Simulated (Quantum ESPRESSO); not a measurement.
# A series of single points on GaAs

System: GaAs (F-43m, 2 atoms in the cell).
Method: Kohn-Sham DFT of a periodic cell, PBE, SSSP 1.3 efficiency PBE, no spin polarisation (Quantum ESPRESSO 7.5).

The 7 runs differ only in the geometry, by an even scaling of the cell at fixed fractional positions. The structure derives from an entry of the Crystallography Open Database.

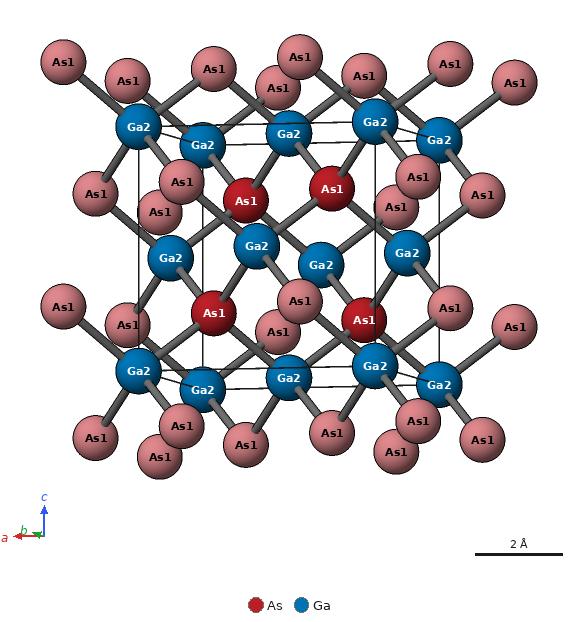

Figure 1. The structure of run 4 (ball-and-stick view of the cell 4 times as large as that of the calculation, set on its symmetry axes, seen at an oblique angle; neighbours outside the cell are drawn fainter; atoms are numbered from 1 in the order of the input).

**Input of run 4**
```
&CONTROL
  calculation = 'scf'
  prefix = 'pwscf'
  outdir = './tmp'
  pseudo_dir = './pseudo'
  tprnfor = .true.
  tstress = .true.
  disk_io = 'nowf'
/
&SYSTEM
  ibrav = 0
  nat = 2
  ntyp = 2
  ecutwfc = 70
  ecutrho = 560
  nbnd = 15
  occupations = 'smearing'
  smearing = 'fd'
  degauss = 0.00367493
/
&ELECTRONS
  conv_thr = 4d-10
  electron_maxstep = 120
  mixing_beta = 0.5
/
ATOMIC_SPECIES
As    74.9216 As.pbe-n-rrkjus_psl.0.2.UPF
Ga    69.7230 Ga.pbe-dn-kjpaw_psl.1.0.0.UPF
CELL_PARAMETERS angstrom
   0.0000000000    2.8268500000    2.8268500000
   2.8268500000    0.0000000000    2.8268500000
   2.8268500000    2.8268500000    0.0000000000
ATOMIC_POSITIONS crystal
As     0.7500000000    0.7500000000    0.7500000000
Ga     0.0000000000    0.0000000000    0.0000000000
K_POINTS automatic
8 8 8 0 0 0
```

Command:
```bash
OMP_NUM_THREADS=1 pw.x -in pw.in > pw.out
```

Lattice vectors (Å) and fractional positions of run 4:
```
   0.000000    2.826850    2.826850
   2.826850    0.000000    2.826850
   2.826850    2.826850    0.000000
As  0.750000  0.750000  0.750000
Ga  0.000000  0.000000  0.000000
```

Run 6 differs from it as follows:
```diff
-   0.0000000000    2.8268500000    2.8268500000
-   2.8268500000    0.0000000000    2.8268500000
-   2.8268500000    2.8268500000    0.0000000000
+   0.0000000000    2.8640496607    2.8640496607
+   2.8640496607    0.0000000000    2.8640496607
+   2.8640496607    2.8640496607    0.0000000000
```

**Results, with one run withheld**

| run | volume per atom (Å³) | free energy per atom, from the lowest run given (meV) | pressure (GPa) | gap on the mesh (eV) |
| --- | --- | --- | --- | --- |
| 1 | 21.234 | 62.66 | 8.77 | 1.01 |
| 2 | 21.686 | 40.45 | 6.75 | 0.85 |
| 3 | 22.138 | 23.63 | 4.95 | 0.69 |
| 4 | 22.590 | 11.67 | 3.33 | 0.53 |
| 5 | 23.041 | 4.05 | 1.87 | 0.39 |
| 6 | 23.493 | ? | ? | ? |
| 7 | 23.945 | 0.00 | −0.56 | 0.10 |

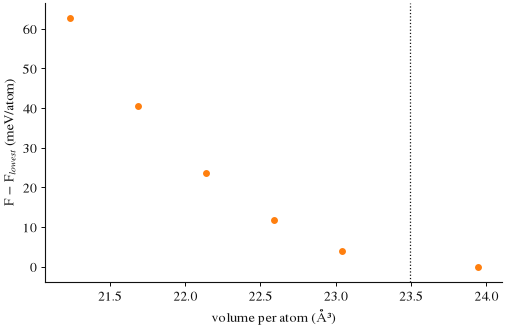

Figure 2. Free energy per atom of the runs given; the dotted line marks run 6.

What should run 6 give?

A cubic polynomial in V^(−2/3) (the Birch–Murnaghan form), fitted to the 6 runs given, misses them by at most 0.01 meV per atom. With x = V^(−2/3) − 0.12581 Å⁻², it reads F = 15.908 + 6792 x + 7.2281e+05 x² + 2.1654e+06 x³ (meV per atom). At run 6 it gives 0.29 meV per atom, and the run itself gives 0.30. The slope of the fit gives a pressure −dF/dV of 0.69 GPa there, and the run prints 0.58 GPa. The two needn't agree exactly: the fit is approximate, and the printed stress carries an error of its own. The fit has its minimum at 23.756 Å³ per atom, where V d²F/dV² gives 60.7 GPa: the bulk modulus at this level, since symmetry fixes the shape and the positions. The gap on the mesh goes, without turning, from 1.01 eV in run 1 to 0.10 eV in run 7; run 6 has 0.24 eV. These are gaps of this functional on this mesh, which can miss the band edges; they aren't the measured gap.

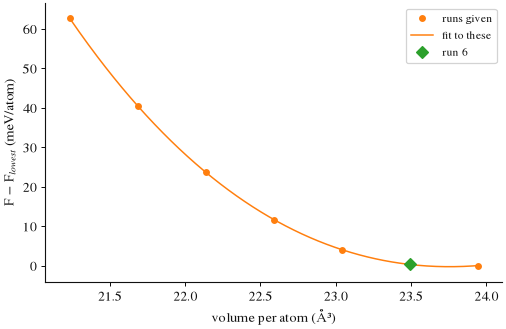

Figure 3. The fit and the withheld run.

**Some lines of the output (run 6)**
```
[...]
     number of k points=    29  Fermi-Dirac smearing, width (Ry)=  0.0037
     total energy              =    -296.16750970 Ry
     total energy              =    -296.17488789 Ry
     total energy              =    -296.17690613 Ry
     total energy              =    -296.17718582 Ry
     total energy              =    -296.17731005 Ry
     total energy              =    -296.17732181 Ry
     total energy              =    -296.17732460 Ry
     total energy              =    -296.17732465 Ry
     the Fermi energy is     6.4009 ev
!    total energy              =    -296.17732465 Ry
     The total energy is F=E-TS. E is the sum of the following terms:
     Computing stress (Cartesian axis) and pressure
          total   stress  (Ry/bohr**3)                   (kbar)     P=        5.82
```

Cost: 7 timed runs behind this (PBE single point; inputs of 2 atoms) took 43 to 73 s of wall time each (median 57 s), on one thread of Arm Neoverse V1. The hosts were shared, so the times are rough.
